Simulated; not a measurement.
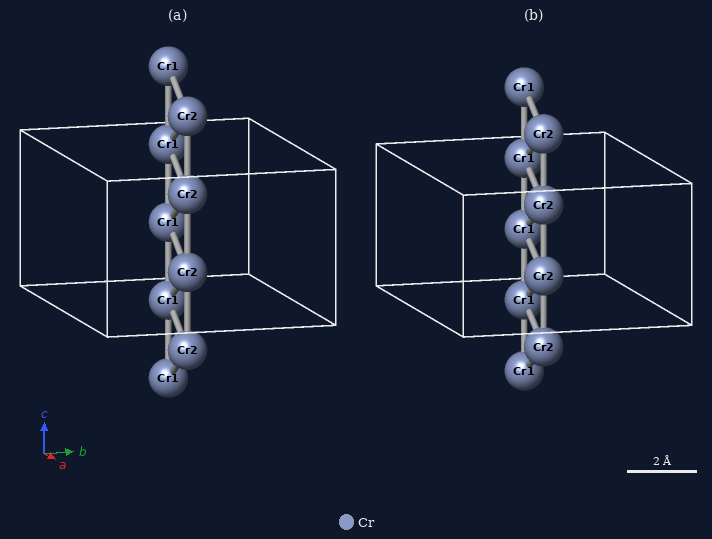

The structure of a wire of composition Cr before (left) and after (right) a relaxation, at one scale.

Style: ball-and-stick. Shown: the 2 repeat of the cell, with the vacuum cut short, slightly off an axis.

Case: strip chain of atoms.

Method: DFT PBEsol, scalar-relativistic, plane waves, PAW.

The input:
```yaml
crystal:
  lattice:
    - [11.0, 0.0, 0.0]
    - [0.0, 9.3, 0.0]
    - [0.0, 0.0, 2.3250342052]
  atoms:
    - { symbol: Cr, position: [0.4102688343, 0.5, 0.0], spin: 1.5 }
    - { symbol: Cr, position: [0.5897311657, 0.5, 0.5], spin: 1.5 }
basis:
  ecutwfc: 420
kpoints:
  mp_grid: { grid: [1, 1, 28] }
hamiltonian:
  xc: pbesol
scf:
  occupations: { method: gaussian, width: 0.05 }
output:
  forces: true
  stress: true
  eigenvalues: true
  populations: true
  write_density: true
  write_potential: true
  elf: true
  volumetric_format: npy
magnetization:
  spin_polarized: true
relax:
  adjacent_minimum: "off"
  f_tol: 0.01
  max_steps: 45
  cell: { fix: [a, b, alpha, beta, gamma], stress_tol: 0.03 }
```

Command:
```bash
dft run input.yaml --threads 2 --pin off --max-ram 5120MiB --backend cpu --events-out ev --progress --plain --runs-dir out
```

What changed between the two?

The largest moves relative to the structure's centre, 0.014 Å, are those of Cr1 and Cr2. Along the periodic axis the drawn cell goes c 4.650 → 4.232 Å (−9.0 %). Among the contacts that change: Cr1–Cr1 2.325 → 2.116 Å, Cr1–Cr2 2.291 → 2.265 Å. Bond angles that change, for instance: Cr2–Cr1–Cr2 61.0° → 55.7°, Cr1–Cr1–Cr2 59.5° → 62.2°, Cr1–Cr1–Cr2 120.5° → 117.8°. The energy falls by 0.313 eV per cell of the calculation in 5 accepted moves (6 points after the start). Largest force component: 0.77 eV/Å at the start, 0.00053 eV/Å at the end. The SCF was repeated once at an unchanged geometry on a basis and grid sized afresh for the cell, which shifted the energy by 0.7 meV per cell of the calculation at most.

Limits of the set-up: the k-point mesh may be coarse for a cell with partly filled bands.

Run time: the PBEsol cell relaxation behind this (2 atoms in its input) took 46 s of wall time on 2 threads of Arm Neoverse V1, with a peak memory of 0.54 GiB. The host was shared with other jobs. The program was a development build.
